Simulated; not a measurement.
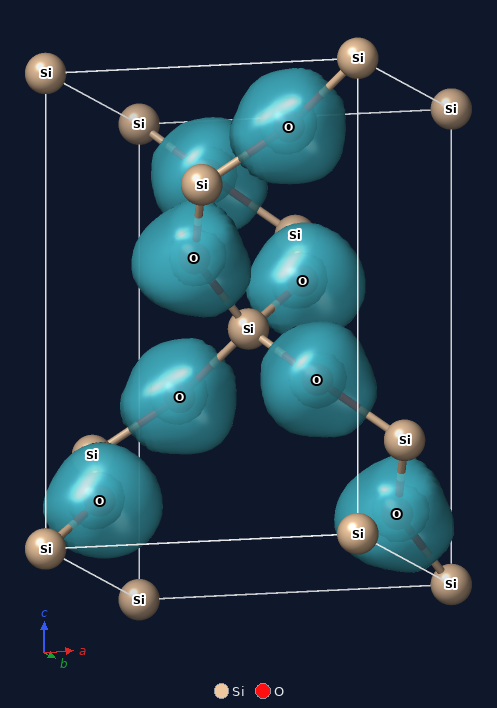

SiO$_{2}$. Isosurface of the electron localisation function at 0.75 (cyan), seen at an oblique angle. Only the valence region is drawn (cores and ρ < 0.01 e/Å³ removed). Sticks mark near contacts.

Space group I-42d; a cell that goes back to a database of computed crystals (as listed there, or changed since), not necessarily the ambient phase; started from the database structure prototype, which need not be the ambient phase.

Method: DFT, r2SCAN, plane waves, PAW.

```xyz
12
Lattice="4.9463 0.0000 0.0000 0.0000 4.9463 0.0000 0.0000 0.0000 7.3137" Properties=species:S:1:pos:R:3 pbc="T T T"
Si    0.0000    0.0000    0.0000
Si    2.4731    2.4731    3.6568
Si    0.0000    2.4731    1.8284
Si    2.4731    0.0000    5.4853
O     0.4854    1.2366    0.9142
O     2.9585    3.7097    4.5711
O     1.2366    2.9585    2.7426
O     3.7097    0.4854    6.3995
O     3.7097    1.9878    2.7426
O     1.2366    4.4609    6.3995
O     1.9878    1.2366    4.5711
O     4.4609    3.7097    0.9142
```

Where are the electrons localised?

The ELF exceeds this value in eight regions on O in which the atom's valence shell and bonds are merged, counted in one cell of 12 atoms. Any copies at cell faces, edges or corners count once.

Values along some short contacts:
Si–O (1.61 Å): the ELF peaks at about 0.85 between the atoms (a short, strongly polar bond).

Timing: the r2SCAN single point behind this (6 atoms in its input) needed 8.8 s on 4 threads of Arm Neoverse V1, with a peak memory of 0.61 GiB. Launch command: `dft run input.yaml --threads 4 --pin off --max-ram 6451MiB --backend cpu --events-out ev --progress --plain --runs-dir out`. The host was shared, and the program was a development build.
